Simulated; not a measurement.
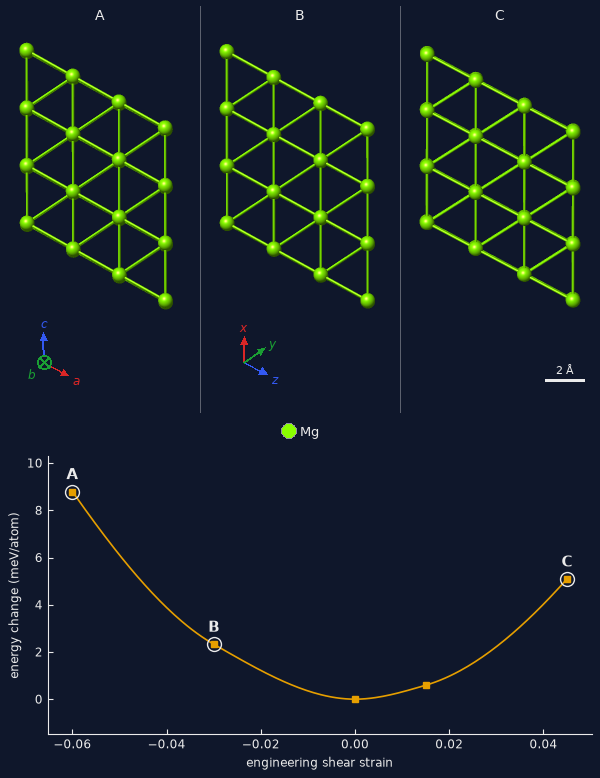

A scan of a crystal of Mg (I4/mmm): the cell is strained in shear in the yz plane, with the atoms kept at their fractional coordinates. x, y and z are the Cartesian axes of the input. The lettered frames are marked on the plot. The picture is a ball-and-stick view of the cell of the calculation, repeated 3 × 2 × 3 with one cell outlined, seen along the b axis.

Computed with DFT PBE, scalar-relativistic, plane waves, PAW. Set-up: plane-wave cutoff 420 eV; k-point mesh 20 × 20 × 20; occupations gaussian; smearing width 0.15 eV; no spin polarisation. Energies (free energies at the smearing named) are counted from the cell as listed in its source, which wasn't relaxed.

Q: Read off the main features of the energy profile.

A: Of the computed points the lowest is at the strain 0.00, 0.0 meV/atom. At the ends of the scan the energy is 8.8 meV/atom (−0.06) and 5.1 meV/atom (0.045). The distortion takes the space group from I4/mmm to C2/m. At the strain −0.06 the cell of the drawing goes a 3.092 → 3.033 Å, b 3.092 → 3.152 Å, c 3.092 → 3.152 Å, α 107.2° → 108.8°.

Time and hardware: 5 of the runs behind this (PBE single point) needed 7.1 to 26 s of wall time each (median 25 s), on one thread (processor not recorded). The program was a development build.
